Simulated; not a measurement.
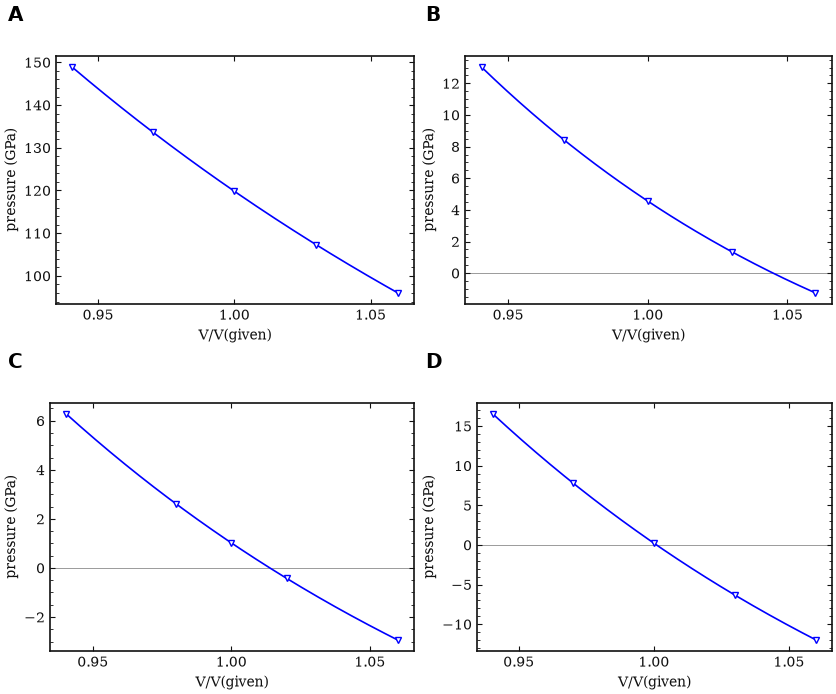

Each panel shows the pressure against V/V(given) for one of these solids: Ag, Fm-3m (No. 225), 17.1 Å³/atom; HfC, Fm-3m (No. 225), 12.6 Å³/atom; LaP, Fm-3m (No. 225), 27.3 Å³/atom; TiB, F-43m (No. 216), 9.3 Å³/atom.

How it was computed, with an electronic-structure code: periodic Kohn-Sham DFT of a crystal at fixed atoms, scaled to the stated factor times the given cell; pressure positive in compression. Level: PBE.

Q: Match the panels to the solids.

A: A is TiB (pressure from 96.0 GPa to 148.9 GPa); B is Ag (pressure from −1.2 GPa to 13.0 GPa); C is LaP (pressure from −2.933 GPa to 6.270 GPa); D is HfC (pressure from −12.0 GPa to 16.5 GPa).

For HfC, limits of the calculation: no spin-orbit coupling on heavy atoms.

For LaP, limits of the calculation: no spin-orbit coupling on heavy atoms.

For TiB, limits of the calculation: cell far from its zero-pressure volume; the volumes run don't bracket the minimum of the energy, so any equilibrium value is extrapolated.

Run times: 20 timed runs behind this took 1.9 to 17 s of wall time each (median 3.7 s), on one thread (processor not recorded). The program was a development build.
